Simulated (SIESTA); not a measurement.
System: HgS (space group P3_221).

Calculation (SIESTA 5.4.2): DFT in numerical atomic orbitals with pseudopotentials, no spin polarisation; energies at scaled volumes of the given cell, shape and fractions fixed, counted from the fit's minimum, third-order Birch-Murnaghan fit. All runs: no spin polarisation.

- occupations: Fermi–Dirac
- smearing width: 0.05 eV
- potentials: PseudoDojo 0.4 standard, converted to PSML, two zetas on semicore shells

Settings that differ: PBEsol: k mesh 8×8×3; LDA: k mesh 6×6×2.

Describe the result: the pressure against volume, with one curve for each functional. The cases: PBEsol; LDA.

The fitted equilibrium volumes, smallest first, are LDA 22.992, PBEsol 23.672 Å³/atom. The fitted bulk moduli, smallest first, are PBEsol 71.6, LDA 79.4 GPa. For PBEsol, the pressure falls from 5.67 GPa at volume 22.14 Å³/atom to −3.34 GPa at 24.96 Å³/atom, and changes sign near 23.67 Å³/atom. For LDA, the pressure falls from 3.30 GPa at volume 22.14 Å³/atom to −5.32 GPa at 24.96 Å³/atom, and changes sign near 23.00 Å³/atom.

PBEsol:
| volume (Å³/atom) | pressure (GPa) |
| --- | --- |
| 22.14 | 5.67 |
| 22.61 | 3.68 |
| 23.08 | 1.95 |
| 23.55 | 0.36 |
| 24.02 | −1.00 |
| 24.49 | −2.23 |
| 24.96 | −3.34 |

LDA:
| volume (Å³/atom) | pressure (GPa) |
| --- | --- |
| 22.14 | 3.30 |
| 22.61 | 1.40 |
| 23.08 | −0.29 |
| 23.55 | −1.79 |
| 24.02 | −3.11 |
| 24.49 | −4.30 |
| 24.96 | −5.32 |

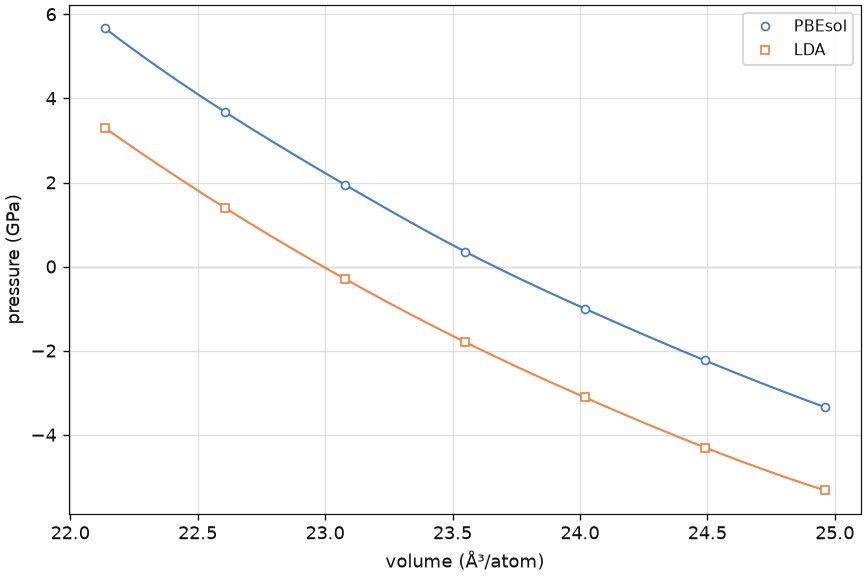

Note: mulliken charges of long orbitals; short basis over semicore shells; spin-orbit coupling left out, heavy elements; valence orbitals made in semicore potential; the atomic fractions, and in a volume scan the shape, are frozen while scaling, which makes layered, chain and framework solids too stiff.

Wall time of the runs with 6 atoms in the input: PBEsol single point (7 runs), 30 to 36 s each; LDA single point (7 runs), 88 s to 1.9 min each; PBEsol equation of state, 3.8 min; LDA equation of state, 12 min. They ran on one thread of AMD EPYC 9R45 (Zen 5) or Intel Xeon at 2.5 GHz (Skylake/Cascade Lake). The times give a sense of scale, and aren't a controlled comparison. The hosts were shared with other jobs, which can slow a run.
